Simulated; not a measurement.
```cif
data_structure
_symmetry_space_group_name_H-M 'P 1'
_symmetry_Int_Tables_number 1
_cell_length_a 3.9391
_cell_length_b 3.9391
_cell_length_c 12.2564
_cell_angle_alpha 90.000
_cell_angle_beta 90.000
_cell_angle_gamma 90.000
_cell_volume 190.17
loop_
_atom_site_label
_atom_site_type_symbol
_atom_site_fract_x
_atom_site_fract_y
_atom_site_fract_z
_atom_site_occupancy
Rb1 Rb 0.50000 0.50000 0.50000 1
Ca1 Ca 0.00000 0.00000 0.00000 1
Fe1 Fe 0.50000 0.00000 0.77999 1
Fe2 Fe 0.00000 0.50000 0.77999 1
Fe3 Fe 0.50000 0.00000 0.22001 1
Fe4 Fe 0.00000 0.50000 0.22001 1
As1 As 0.00000 0.00000 0.67854 1
As2 As 0.00000 0.00000 0.32146 1
As3 As 0.50000 0.50000 0.87629 1
As4 As 0.50000 0.50000 0.12371 1
```

Space group P4/mmm; computed without spin polarisation. The cell comes from a database of computed structures, not from a measurement.

Computed with an electronic-structure code, DFT PBE, scalar-relativistic, plane waves, PAW.

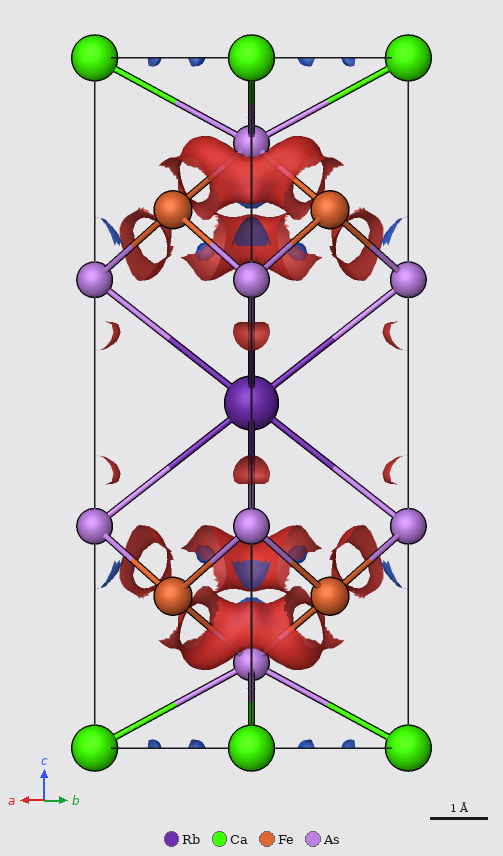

RbCaFe₄As₄. Deformation density (self-consistent density less superposed neutral spherical atoms): red surfaces at +0.03 and blue ones at −0.03 e/Å³, in the conventional cell seen along [110] (the regions close to the nuclei are left out). Cores are masked to 1.0 Å (Rb), 1.0 Å (Ca), 0.9 Å (Fe) and 0.8 Å (As).

The plotted fields are those of the smooth pseudo-waves, so they aren't physical inside the PAW spheres.

**Where does charge go when the atoms form this crystal?**

As–Fe (2.30 Å): Δρ is +0.09 e/Å³ at the midpoint.
- Fe–Fe (2.79 Å): Δρ is +0.03 e/Å³ at the midpoint.
- As–Ca (3.17 Å): Δρ is −0.008 e/Å³ at the midpoint, so little or no bond charge builds up halfway.
- Ca–Fe (3.34 Å): Δρ is −0.014 e/Å³ at the midpoint.
- Over the whole cell, outside the masked cores, the largest gain, 0.11 e/Å³, lies 1.0 Å from an iron nucleus and 1.4 Å from an arsenic one, and the largest loss lies at the edge of the masked core of As.
- In all about 0.18 e an atom is rearranged against the free atoms.
- Bader charges: Rb +0.74, Ca +1.38, Fe +0.16 and As −0.76 to −0.62 e.

**Metal or insulator at this level?**

It is a metal at this level of theory.

A run of the calculation behind this (10 atoms in its input) took 82 s (wall time) on 2 threads of Arm Neoverse V1, with a peak memory of 0.83 GiB. Launch command: `dft run input.yaml --threads 2 --pin off --max-ram 4096MiB --backend cpu --events-out ev --progress --plain --runs-dir out`. The host was shared with other jobs. The program was a development build.
